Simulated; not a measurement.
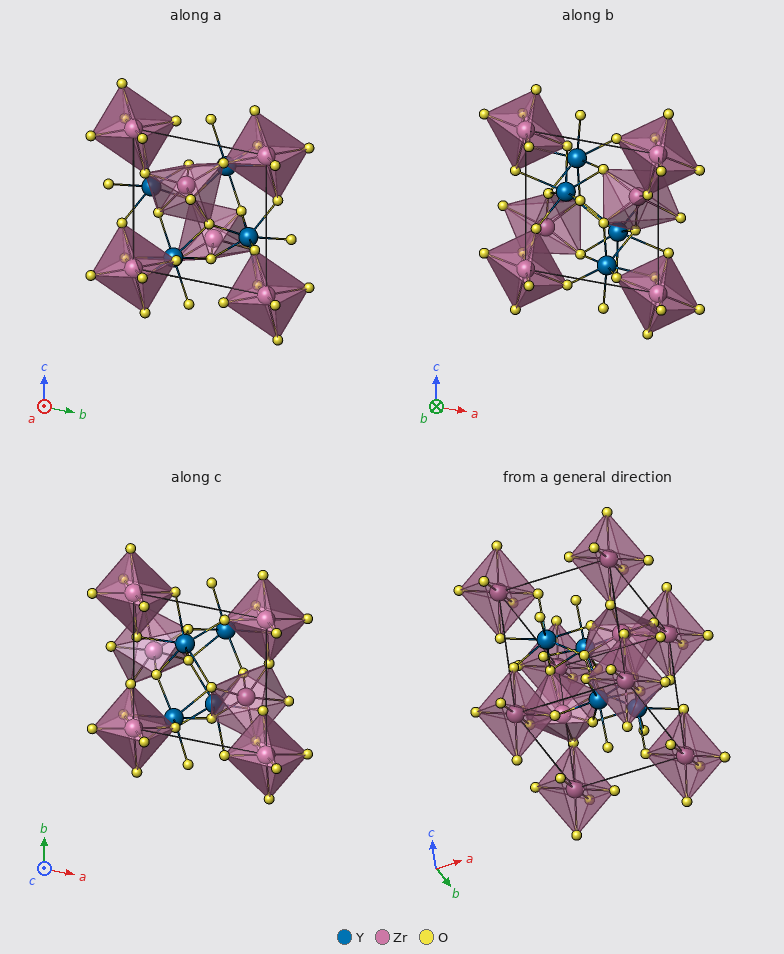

The crystal in a polyhedral representation, seen along the a axis, along the b axis, along the c axis and from a general direction. Atoms at the boundary of the conventional unit cell (the box) are drawn once for each face, edge or corner they touch. Some atoms of the next cells are drawn as well.

Cell parameters: a = 6.32 Å, b = 6.37 Å, c = 6.54 Å, α = 99.84°, β = 98.50°, γ = 99.62°.

The composition is Y₄Zr₃O₁₂.

Q: Determine the space group.

A: P-1 (No. 2).

Q: What are the neighbours of Zr?

A: Six O at about 2.1 to 2.2 Å. Some metal-metal contacts may not be counted.

Q: Describe the environment of the Y atoms.

A: Seven O at about 2.2 to 2.5 Å. Some metal-metal contacts may not be counted.

It goes back to a structure listed in the Materials Project. Earlier steps of the study may have refined or changed the cell and positions. A calculation with the program used it as input.

Run time: the run behind this (19 atoms in its input) took 79 s of wall time on one thread of Intel Xeon Platinum 8488C (Sapphire Rapids). The host was shared, so the time is rough. The program was a development build.
